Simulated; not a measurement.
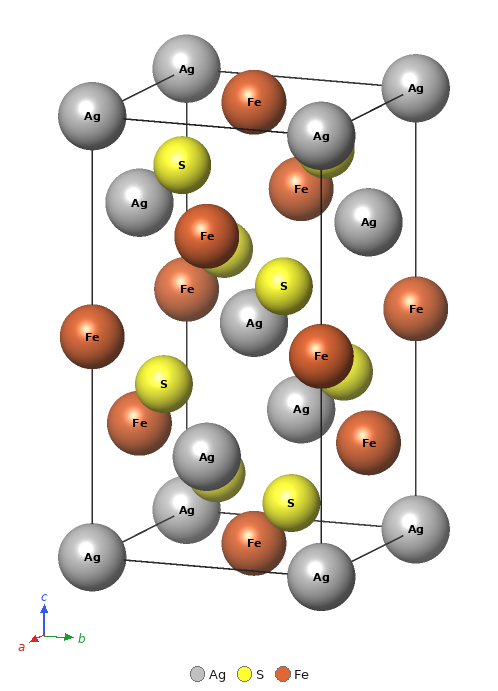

The figure gives a spheres-only picture of the atoms, viewed slightly off an axis. The parallelepiped is the conventional unit cell.

Unit-cell dimensions: a = 5.698 Å, b = 5.698 Å, c = 10.370 Å, α = 90.00°, β = 90.00°, γ = 90.00°.

The composition is FeAgS2.

### Which of the Bravais lattices applies?

Body-centred tetragonal.

### Space group?

I-42d (No. 122), with Ag on 4a, S on 8d and Fe on 4b.

### Identify the structure type.

Chalcopyrite.

The picture shows a structure as deposited in the Crystallography Open Database, scaled to 102.0 % of the listed volume; the geometry isn't optimised. An electronic-structure calculation with the program was run on it.

Time and hardware: the run behind this (8 atoms in its input) took 4.9 min of wall time on one thread (processor not recorded). The program was a development build.
